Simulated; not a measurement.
**Single-point calculation of Sr2MgWO6**

Sr2MgWO6 (10 atoms in the cell), computed with DFT PBE, scalar-relativistic, plane waves, PAW, no spin polarisation.

The structure derives from a Materials Project entry. It belongs to a series of runs on one base structure; here: structure listed in a database for this formula (Fm-3m, No. 225). Figures and captions count atoms from 1; the log counts them from 0 in places.

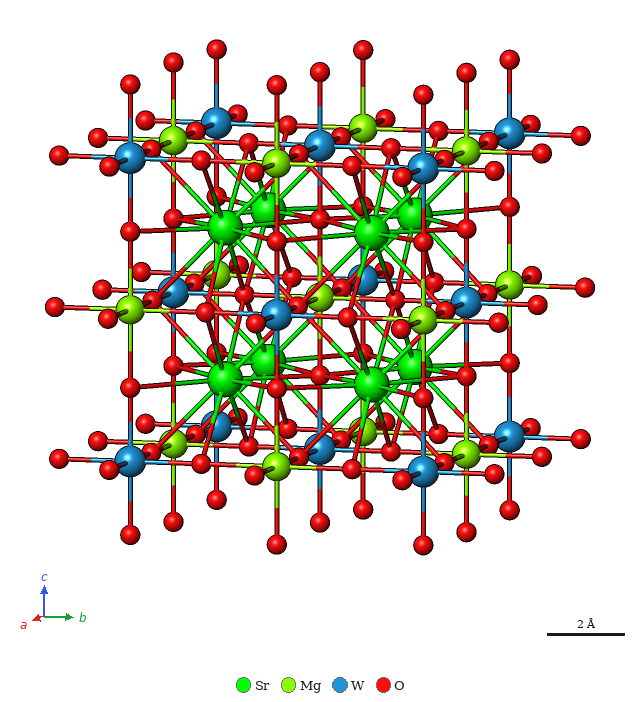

**Figure 1.** The input geometry (ball-and-stick view of the cell 4 times as large as that of the calculation, set on its symmetry axes, seen slightly off an axis; bonded neighbours outside the cell are drawn too). An atom can appear more than once, as a periodic image.

Input file:
```yaml
crystal:
  lattice:
    - [0.0, 4.014636, 4.014636]
    - [4.014636, 0.0, 4.014636]
    - [4.014636, 4.014636, 0.0]
  atoms:
    - { symbol: Sr, position: [0.25, 0.25, 0.25] }
    - { symbol: Sr, position: [0.75, 0.75, 0.75] }
    - { symbol: Mg, position: [0.5, 0.5, 0.5] }
    - { symbol: W, position: [0.0, 0.0, 0.0] }
    - { symbol: O, position: [0.757321, 0.242679, 0.757321] }
    - { symbol: O, position: [0.242679, 0.242679, 0.757321] }
    - { symbol: O, position: [0.757321, 0.757321, 0.242679] }
    - { symbol: O, position: [0.757321, 0.242679, 0.242679] }
    - { symbol: O, position: [0.242679, 0.757321, 0.242679] }
    - { symbol: O, position: [0.242679, 0.757321, 0.757321] }
basis:
  ecutwfc: 420
kpoints:
  mp_grid: { grid: [4, 4, 4] }
hamiltonian:
  xc: pbe
scf:
  occupations: { method: gaussian, width: 0.1 }
  lower_state_search: "off"
output:
  forces: true
  stress: true
  eigenvalues: true
```

Run on 1 thread of Arm Neoverse V1, 24 GiB of memory available, shared host.

Run as:
```bash
dft run input.yaml --threads 1 --pin off --max-ram 2560MiB --backend cpu --events-out ev --progress --plain --runs-dir out
```

What the program printed:
```
Engine: dft, aarch64-unknown-linux-gnu
Pseudopotentials: kind: paw
Pseudopotential: Sr, paw, valence charge 10, recommended cutoff 420 eV (normal), Sr.paw
Pseudopotential: Mg, paw, valence charge 10, recommended cutoff 420 eV (normal), Mg.paw
Pseudopotential: W, paw, valence charge 14, recommended cutoff 420 eV (normal), W.paw
Pseudopotential: O, paw, valence charge 6, recommended cutoff 420 eV (normal), O.paw
Functional definition: PBE
  parameter kappa = 0.804
  parameter beta = 0.06672455060314922
  exchange = pbe_x(kappa = kappa, mu = beta*pi^2/3)
  correlation = pbe_c(beta = beta)
Crystal: 10 atoms, lattice volume = 129.410 Å³
Basis set: ecut = 420 eV, 2637 PW (Γ), exchange–correlation on 80×80×80 points (8 copies of the dense FFT grid, shifted against one another)
Bands: 50, of which v1, the nominal top of the filled ones, is band 40 counted from 1 (39 counted from 0)
Symmetry: 48 space group operations
Space group: Fm-3m (ITA 225), of the structure as read, at distance tolerance 5.1e-5 Å
k-points: 8 of 64
Non-local potential: Sr, projectors of the file, l = 0: 3, l = 1: 2, l = 2: 2
Non-local potential: Mg, projectors of the file, l = 0: 3, l = 1: 2, l = 2: 1
Non-local potential: W, projectors of the file, l = 0: 3, l = 1: 2, l = 2: 2, l = 3: 1
Non-local potential: O, projectors of the file, l = 0: 2, l = 1: 2, l = 2: 1
PAW form: soft (Blöchl's): semilocal exchange-correlation on the pseudo side does not see the compensation charge
PAW one-centre angular grid: Sr, 110 points (default); XC on 64 Gauss nodes
PAW one-centre angular grid: Mg, 110 points (default); XC on 64 Gauss nodes
PAW one-centre angular grid: W, 590 points (default); XC on 64 Gauss nodes
PAW one-centre angular grid: O, 110 points (default); XC on 64 Gauss nodes
Initial density: superposition of atomic densities (neutral atoms: chi_scale 0, normalization atom), corrected by the library's trained network
Initial wavefunctions: pseudopotential atomic-orbital guess
Functional: x = pbe(κ = 0.804, μ = 0.2195149727645171), c = pbe(β = 0.06672455060314922)
SCF iter   1: F=—  HF=-22814.269309 eV  |F-HF|=—  |Δ(HF+E_count)|=         —  Δρ=7.72e-4  dr2=3.91e-4  ethr=1.77e-3  ⟨swp⟩=9.5  Hψ=1965  notcnv=0  defer=5
preconditioner: auto → Resta (q_TF=auto, 2.518 Å⁻¹)  ε∞=4.3  [insulator: Δε(μ)=2.748 eV  Ē_g=13.833 eV  σ=0.100 eV  W_gap=1.00  n_scr=26 (ndim 8)  ℏωp=25.3 eV  f_vac=0.001  D(μ)=0.00/eV (n_scr^D=0)  ε∞_Penn≈4.3]
SCF iter   2: F=—  HF=-22814.275518 eV  |F-HF|=—  |Δ(HF+E_count)|=   6.21e-3  Δρ=7.11e-4  dr2=6.61e-4  ethr=4.88e-7  ⟨swp⟩=4.1  Hψ=1151  notcnv=0  defer=4
SCF iter   3: F=—  HF=-22814.275562 eV  |F-HF|=—  |Δ(HF+E_count)|=   4.45e-5  Δρ=3.79e-4  dr2=2.10e-4  ethr=4.88e-7  ⟨swp⟩=2.0  Hψ=519  notcnv=0  defer=4
SCF iter   4: F=—  HF=-22814.275662 eV  |F-HF|=—  |Δ(HF+E_count)|=   1.00e-4  Δρ=9.89e-5  dr2=2.10e-5  ethr=2.62e-7  ⟨swp⟩=2.0  Hψ=519  notcnv=0  defer=2
automatic band count: iteration 4 solves 49 bands in place of 50: the levels show a gap, and the empty bands left out lie too high to hold charge; the band table lists the bands solved (type scf.n_extra_bands for more)
SCF iter   5: F=—  HF=-22814.275703 eV  |F-HF|=—  |Δ(HF+E_count)|=   4.11e-5  Δρ=3.31e-5  dr2=2.53e-6  ethr=2.62e-8  ⟨swp⟩=2.0  Hψ=504  notcnv=0  defer=2
SCF iter   6: F=—  HF=-22814.275703 eV  |F-HF|=—  |Δ(HF+E_count)|=   6.32e-7  Δρ=1.62e-5  dr2=5.73e-7  ethr=3.16e-9  ⟨swp⟩=2.2  Hψ=545  notcnv=0  defer=2
SCF iter   7: F=—  HF=-22814.275702 eV  |F-HF|=—  |Δ(HF+E_count)|=   1.80e-7  Δρ=6.92e-6  dr2=1.02e-7  ethr=1.25e-10  ⟨swp⟩=8.1  Hψ=1886  notcnv=0
SCF iter   8: F=-22814.275702 eV  HF=-22814.275702 eV  |F-HF|=1.93e-8  |Δ(HF+E_count)|=   3.11e-8  Δρ=3.16e-6  dr2=2.21e-8  ethr=1.25e-10  ⟨swp⟩=4.1  Hψ=1260  notcnv=0
SCF 1 converged in 8 iterations: F = -22814.275702 eV  dr2 = 2.21e-8
  greatest PAW one-centre occupation: 1.000 electrons in one spin orbital (limit 2), on the Mg atom at site 2 (counted from 0), in its partial waves of l = 0
SCF converged after 8 iterations
Free energy (F): -22814.275702 eV
Harris-Foulkes:  -22814.275702 eV  (|F-HF|=1.93e-8)
Internal energy: -22814.275702 eV  (E = F + TS)
E sigma→0 (E₀):  -22814.275702 eV
Fermi energy:    10.341520 eV
--- Per-component energies (eV) ---
  E_band       = -639.812913
  E_kinetic    = 2066.425850
  E_local      = -5660.196463  (includes V_loc(G=0)·N_el)
  E_nonlocal   = 782.211476
  E_hartree    = 1892.925083
  E_xc         = -1088.811009
  E_vxc        = -1169.648997  (∫ρ·V_xc dr)
  E_paw        = -15189.800507  (= ΣΔE_a)
  E_vpaw       = -444.477105  (= ΣTr[D̂ρ^β])
  E_aug_tail   = 0.014476  (compensation charges beyond the density's cutoff)
  E_ewald      = -5617.044607
  E_smearing   = -0.000000  (= −TS)
  E_closure    = -0.000000  (closes the sum)
  Σ components = -22814.275702   (vs F -22814.275702, Δ=0.00e0)
--- Forces (eV/Å), atoms counted from 1 ---
  atom   1  Sr    -0.00000000     0.00000000    -0.00000000
  atom   2  Sr    -0.00000000    -0.00000000     0.00000000
  atom   3  Mg     0.00000000    -0.00000000    -0.00000000
  atom   4  W      0.00000000     0.00000000    -0.00000000
  atom   5  O     -0.00000000     0.56644798     0.00000000
  atom   6  O      0.00000000    -0.00000000    -0.56644798
  atom   7  O     -0.00000000     0.00000000     0.56644798
  atom   8  O     -0.56644798    -0.00000000    -0.00000000
  atom   9  O      0.00000000    -0.56644798    -0.00000000
  atom  10  O      0.56644798     0.00000000    -0.00000000
  max |Σ_I F_I| component: 5.81e-16 eV/Å
--- Stress (GPa, compression-positive) ---
       -3.438442      -0.000000       0.000000
        0.000000      -3.438442      -0.000000
       -0.000000       0.000000      -3.438442
  P = ⅓ Tr σ = -3.4384 GPa (-34.384 kbar)
--- Band table (eV; the first three rows and the last of 8) ---
  k-point 0: bands = ["-65.5646", "-63.4221", "-30.1850", "-30.1850", "-30.1850", "-29.7728", "-29.7728", "-29.7728", "-24.0812", "-24.0408", "-8.5068", "-7.5370", "-7.5370", "-7.0925", "-7.0925", "-7.0925", "-6.2398", "-6.2398", "-6.2398", "-6.0470", "-6.0470", "-6.0470", "3.6811", "4.9431", "4.9431", "4.9431", "5.0260", "5.0260", "6.0760", "6.0760", "6.0760", "7.8789", "7.8789", "7.8789", "8.4614", "8.4614", "8.4614", "8.9641", "8.9641", "8.9641", "11.8190", "11.8190", "11.8190", "14.2757", "14.2757", "14.3243", "15.5598", "15.5598", "15.5598"]
  k-point 1: bands = ["-65.5646", "-63.4221", "-30.1850", "-30.1849", "-30.1849", "-29.7731", "-29.7728", "-29.7728", "-24.0744", "-24.0462", "-8.4888", "-7.6417", "-7.6417", "-7.4844", "-7.1009", "-7.1009", "-6.1209", "-6.1209", "-5.9970", "-5.9970", "-5.9236", "-5.8966", "4.0579", "4.7062", "4.7062", "4.8216", "5.0291", "5.0291", "5.7499", "6.5453", "6.5453", "7.4091", "7.4091", "7.6003", "8.0109", "8.3586", "8.3586", "8.6366", "8.6366", "8.8043", "11.9931", "12.0981", "12.0981", "14.9427", "14.9427", "15.1821", "15.9867", "16.0147", "16.0147"]
  k-point 2: bands = ["-65.5646", "-63.4221", "-30.1849", "-30.1849", "-30.1849", "-29.7734", "-29.7729", "-29.7729", "-24.0600", "-24.0591", "-8.4294", "-7.8086", "-7.7289", "-7.7289", "-7.1132", "-7.1132", "-6.0319", "-6.0319", "-5.9300", "-5.9300", "-5.7611", "-5.6973", "4.2800", "4.4935", "4.4935", "5.1400", "5.1400", "5.2764", "5.3296", "6.5280", "6.7912", "6.7912", "7.1797", "7.1797", "8.2293", "8.2293", "8.2472", "8.2851", "8.2851", "8.5400", "12.1306", "12.2868", "12.2868", "16.0646", "16.0646", "16.0710", "16.1813", "16.2186", "16.2186"]
  k-point 7: bands = ["-65.5646", "-63.4221", "-30.1850", "-30.1850", "-30.1849", "-29.7731", "-29.7731", "-29.7730", "-24.0591", "-24.0591", "-8.4670", "-8.1726", "-7.6029", "-7.3471", "-7.3471", "-7.2350", "-5.9976", "-5.9909", "-5.8278", "-5.8278", "-5.7108", "-5.6244", "3.7843", "4.5368", "4.7014", "4.7014", "5.2916", "5.3066", "6.4023", "6.4023", "6.5886", "7.1125", "7.1125", "7.5402", "7.5967", "7.5967", "7.6055", "7.8028", "8.4637", "8.4637", "12.2764", "12.2764", "12.8366", "15.9602", "16.4050", "16.4050", "16.7083", "16.8885", "16.8885"]
```

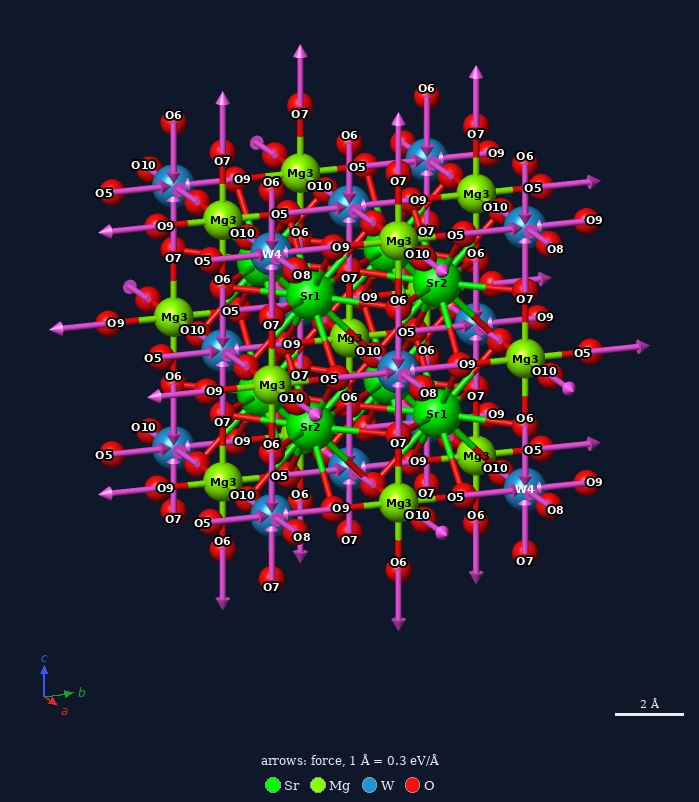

**Figure 2.** Forces on the atoms as pink arrows (ball-and-stick view of the cell 4 times as large as that of the calculation, set on its symmetry axes, seen slightly off an axis; bonded neighbours outside the cell are drawn too; atoms are numbered from 1 in the order of the input). The largest act on all 6 O atoms (0.57 eV/Å). The geometry is not a stationary point of this energy.

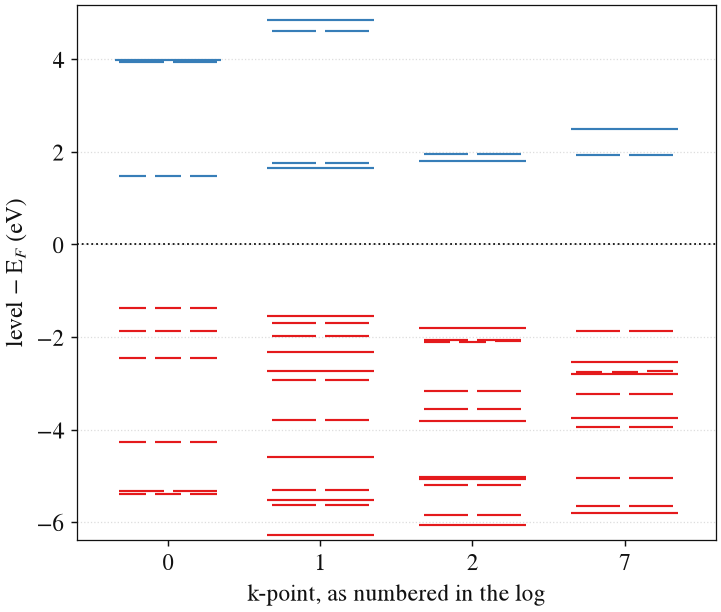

**Figure 3.** Kohn–Sham levels near the Fermi level (dotted) at the few k-points that the log prints; levels within 0.02 eV of each other stand side by side. Among these points the highest filled and lowest empty levels are 2.85 eV apart; the gap on the full mesh, 2.75 eV, has an edge at a point that isn't printed.

Results in brief:

| quantity | value |
| --- | --- |
| outcome | converged |
| space group (tolerance 0.01 Å) | Fm-3m (225) |
| electrons treated | 80 |
| free energy | −22814.2757 eV |
| Fermi energy | 10.342 eV |
| gap on the k-point mesh | 2.75 eV |
| pressure | −3.44 GPa |
| largest force (length of the vector) | 0.566 eV/Å |
| wall time | 4.7 s |
| peak memory | 0.4 GiB |

Remarks:

Spin–orbit coupling is left out, which matters for W.
